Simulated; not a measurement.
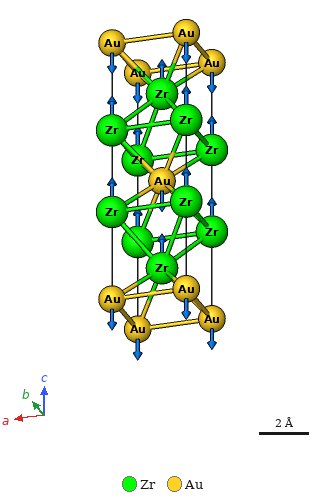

One vibrational mode of crystalline Zr2Au at the zone centre. The blue arrows are the displacements of the atoms (eigenvector over the root of the mass), of arbitrary overall length and sign. Style: ball-and-stick. Shown: the conventional cell (2 times the calculation's cell), from a free direction. Lengths and directions refer to the drawn axes.

All numbers below come from DFT PBEsol, scalar-relativistic, plane waves, PAW.

Input
```yaml
crystal:
  lattice:
    - [-1.6273918945, 1.6273918945, 5.8086414648]
    - [1.6273918945, -1.6273918945, 5.8086414648]
    - [1.6273918945, 1.6273918945, -5.8086414648]
  atoms:
    - { symbol: Zr, position: [0.3405945818, 0.3405945818, 0.0] }
    - { symbol: Zr, position: [0.6594054182, 0.6594054182, 0.0] }
    - { symbol: Au, position: [0.0, 0.0, 0.0] }
basis:
  ecutwfc: 420
kpoints:
  mp_grid: { grid: [18, 18, 18] }
hamiltonian:
  xc: pbesol
scf:
  occupations: { method: fermi_dirac, width: 0.15 }
output:
  eigenvalues: true
phonons:
  method: dfpt
  eigenvectors: true
```

Command:
```bash
dft run input.yaml --threads 1 --pin off --max-ram 3072MiB --backend cpu --events-out ev --progress --plain --runs-dir out
```

The frequencies depend somewhat on the k-mesh and the smearing.

Give the symmetry, activity and frequency of this mode.

This is the A₂u mode at 94 cm⁻¹, the lowest optical level, infrared-active by symmetry. The Zr sublattice moves against the Au sublattice, along c; the kinetic energy is shared as Zr 52 %, Au 48 %. In this calculation the crystal has no gap, so free carriers would screen its infrared response.
